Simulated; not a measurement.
System: YSn₃.

Input file:

```
crystal:
  lattice:
    - [4.666, 0.0, 0.0]
    - [0.0, 4.666, 0.0]
    - [0.0, 0.0, 4.666]
  atoms:
    - { symbol: "Y", position: [0.0, 0.0, 0.0] }
    - { symbol: Sn, position: [0.0, 0.5, 0.5] }
    - { symbol: Sn, position: [0.5, 0.0, 0.5] }
    - { symbol: Sn, position: [0.5, 0.5, 0.0] }
basis:
  ecutwfc: 420
kpoints:
  mp_grid: { grid: [8, 8, 8] }
hamiltonian:
  xc: pbe
scf:
  occupations: { method: gaussian, width: 0.1 }
output:
  forces: true
  stress: true
  eigenvalues: true
  write_density: true
  write_potential: true
  elf: true
  volumetric_format: npy
relax:
  adjacent_minimum: "off"
  f_tol: 0.02
  max_steps: 70
  cell: { stress_tol: 0.1 }
```

Run with:

```sh
dft run input.yaml --threads 2 --pin off --max-ram 5120MiB --backend cpu --events-out ev --progress --plain --runs-dir out
```

Below, planes, directions and counts refer to the conventional cell (a = 4.73 Å, b = 4.73 Å, c = 4.73 Å, α = 90.00°, β = 90.00°, γ = 90.00°).

The fields are those of the run's last geometry, not of the input's.

Space group Pm-3m; computed without spin polarisation.

The calculation used DFT PBE, scalar-relativistic, plane waves, PAW.

Question: Predict the valence pseudo-density and electron localisation function between the atoms.

Answer: Y–Sn (3.34 Å): ρ is about 0.14 e/Å³ halfway; the ELF is about 0.30 at the midpoint and 0.10 at its lowest between the atoms (no shared electron pair shows on this line).

Question: Metal or insulator at this level of theory?

Answer: It has no gap at the Fermi level in this calculation.

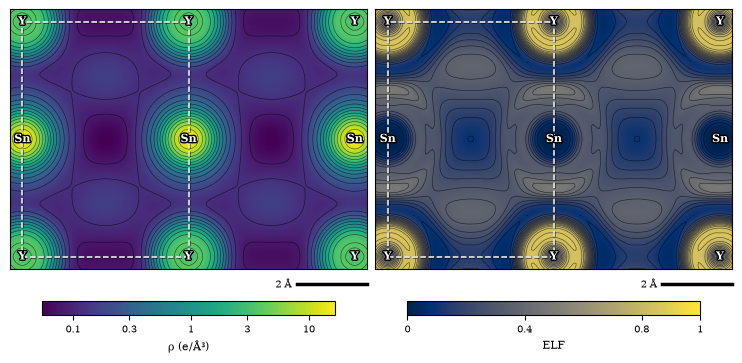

Computed valence pseudo-density and electron localisation function on the (101) plane of the conventional cell, in this order. 

Run time: the PBE cell relaxation behind this (4 atoms in its input) needed 4.5 s (wall time) on 2 threads of AMD EPYC 9R45 (Zen 5), with a peak memory of 0.51 GiB. The host was shared, so the time is rough. The program was a development build.
